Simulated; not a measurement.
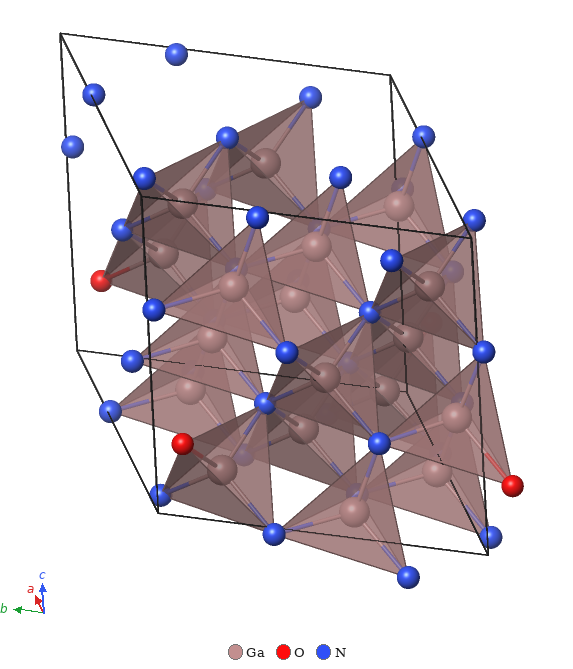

A polyhedral picture of a crystal structure, seen from a general direction. The edges of the simulation cell are marked. A few atoms beyond the faces are included. Cell: a = 7.568 Å, b = 7.568 Å, c = 7.568 Å, α = 78.22°, β = 78.22°, γ = 78.22°.

- This is Ga18N17O.
- Space group R3m (No. 160), lattice rhombohedral (trigonal R).
- Atoms per cell: 36 (18 Ga, 17 N, 1 O).
- The coordination shell of O holds four Ga in a tetrahedral arrangement at about 2.0 Å. The coordination shell of N holds four Ga in a tetrahedral arrangement at about 1.9 Å.
- The coordination, counted out to bonding distance, is Ga 4.
- The bonds build a three-dimensional framework.

It goes back to a structure listed in the Materials Project, repeated into a supercell with a point defect put in. The atoms were relaxed in a fixed cell with DFT PBEsol, scalar-relativistic, plane waves, PAW.

Run time: the PBEsol relaxation behind this (36 atoms in its input) needed 14 s of wall time on 8 threads of AMD EPYC 9B14 (Zen 4), with a peak memory of 1.2 GiB. The host was shared, so the time is rough. The program was a development build.
